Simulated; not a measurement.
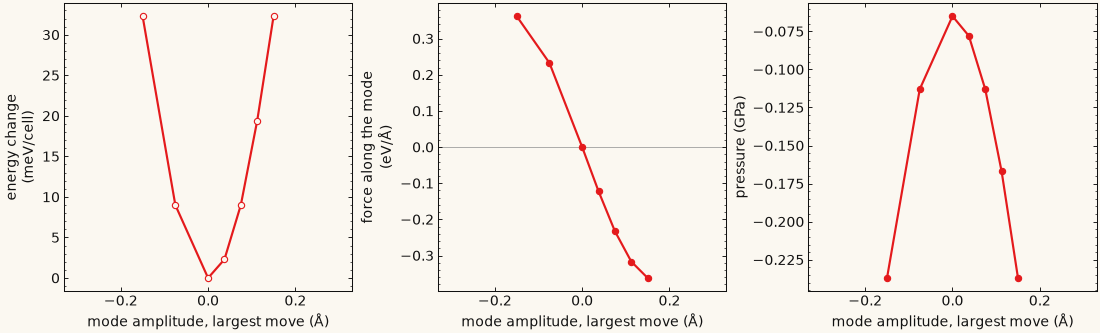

Plotted: energy change, force along the mode and pressure against mode amplitude for Si, space group I4_1/amd (No. 141).

The given structure:
```
CELL_PARAMETERS angstrom
-2.38242 2.38242 1.30530
2.38242 -2.38242 1.30530
2.38242 2.38242 -1.30530
ATOMIC_POSITIONS crystal
Si 0.25000 0.75000 0.50000
Si 0.50000 0.50000 0.00000
```

Displacement pattern for amplitude 1 (x, y, z for each atom, in the order of the cell):
```tsv
atom	x	y	z
Si1	0.00	0.00	1.00
Si2	0.00	0.00	-1.00
```

Calculation: a normal mode of the cell frozen into a crystal at growing amplitude, by plane-wave density functional theory with PAW datasets, free energies less that of the undisturbed cell, pressure positive in compression; scalar-relativistic. Level: LDA, no spin polarisation.

```csv
setting,value
wave cutoff,420 eV
k mesh,26×26×26
occupations,Gaussian
smearing width,0.15 eV
k shift,"(0, 0, 0) (mesh steps)"
start,relaxed
```

The points at mode amplitude −0.225, −0.075, 0.15 and 0.3 follow from computed ones by symmetry.

The points at mode amplitude −0.3000 Å, −0.2250 Å, 0.1875 Å, 0.2250 Å, 0.2625 Å and 0.3000 Å are left out of the plot. What values does the calculation give there?

```json
{"mode amplitude, largest move (Å)": "-0.3000", "energy change (meV/cell)": "75.1", "force along the mode (eV/Å)": "0.0950", "pressure (GPa)": "-0.532"}
{"mode amplitude, largest move (Å)": "-0.2250", "energy change (meV/cell)": "58.9", "force along the mode (eV/Å)": "0.3156", "pressure (GPa)": "-0.397"}
{"mode amplitude, largest move (Å)": "0.1875", "energy change (meV/cell)": "46.1", "force along the mode (eV/Å)": "-0.3634", "pressure (GPa)": "-0.316"}
{"mode amplitude, largest move (Å)": "0.2250", "energy change (meV/cell)": "58.9", "force along the mode (eV/Å)": "-0.3156", "pressure (GPa)": "-0.397"}
{"mode amplitude, largest move (Å)": "0.2625", "energy change (meV/cell)": "69.1", "force along the mode (eV/Å)": "-0.2202", "pressure (GPa)": "-0.476"}
{"mode amplitude, largest move (Å)": "0.3000", "energy change (meV/cell)": "75.1", "force along the mode (eV/Å)": "-0.0950", "pressure (GPa)": "-0.532"}
```

Run times: 9 of the runs behind this (LDA single point; inputs of 2 atoms) took 17 to 67 s of wall time each (median 21 s), on 1 to 2 threads of Intel Xeon at 2.5 GHz (Skylake/Cascade Lake) or virtual AMD Turin (Zen 5). Launch command of the longest: `dft run input.yaml --threads 1 --pin off --max-ram 2560MiB --backend cpu --events-out ev --progress --plain --runs-dir out`. The hosts were shared with other jobs. The program was a development build.
